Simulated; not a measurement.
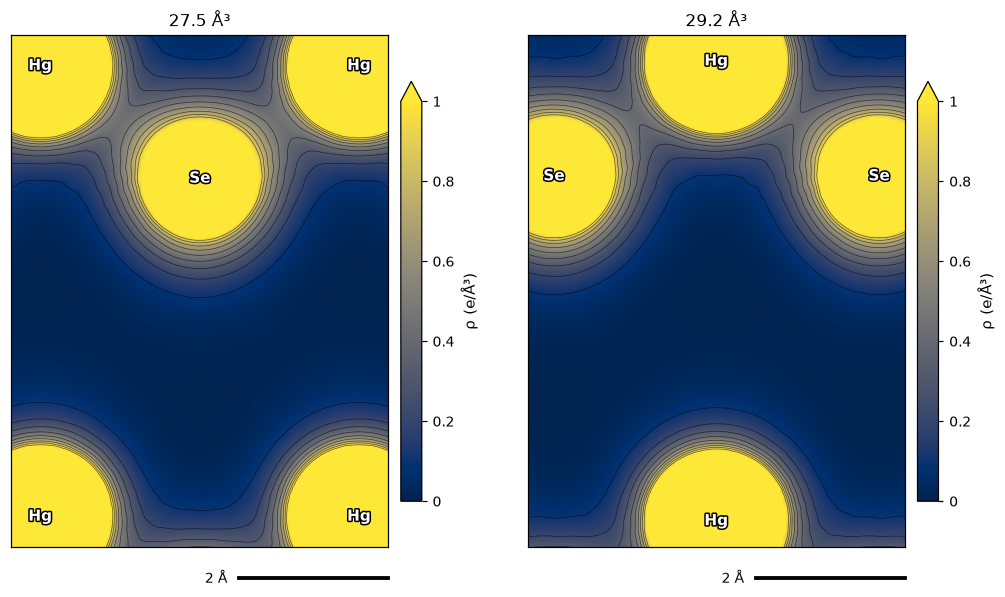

HgSe. The valence charge density (pseudo) of cells scaled evenly to different volumes (given per atom above each panel), on the (11̄0) plane of each (indices in the axes of the cell below), at one length scale and on one colour scale.

These are results of Kohn-Sham DFT of a periodic cell, HISS, built-in PAW, not measurements.

The density is the valence pseudo-density of a PAW calculation; it isn't the true density close to the nuclei.

The largest cell:

```yaml
crystal:
  lattice:
    - [0.00000, 3.07899, 3.07899]
    - [3.07899, 0.00000, 3.07899]
    - [3.07899, 3.07899, 0.00000]
  atoms:
    - { symbol: Hg, position: [0.00000, 0.00000, 0.00000] }
    - { symbol: Se, position: [0.75000, 0.75000, 0.75000] }
```

| volume (Å³/atom) | Hg–Se contact in the plane (Å) | ρ at its midpoint (e/Å³) | pressure (GPa) | 
| --- | --- | --- | --- |
| 27.51 | 2.614 | 0.445 | 3.2 | 
| 28.63 | 2.649 | ? | ? | 
| 29.19 | 2.666 | 0.407 | −0.4 | 

What values belong in the row with question marks?

Answer. Over the known rows ln ρ falls by 1.72 per Å of Hg–Se distance (the line through the two), which gives 0.419 e/Å³ at 2.649 Å; the calculation gives 0.419 e/Å³. For the pressure, a straight line in volume between the neighbouring rows gives 0.8 GPa; the calculation gives 0.7.

Cost: 3 timed runs behind this (HISS single point; inputs of 2 atoms) needed 17 s of wall time each, on 2 threads of Intel Xeon Platinum 8375C (Ice Lake). Launch command: `dft run input.yaml --threads 2 --pin off --max-ram 5632MiB --backend cpu --events-out ev --progress --plain --runs-dir out`. The hosts were shared, and the program was a development build.
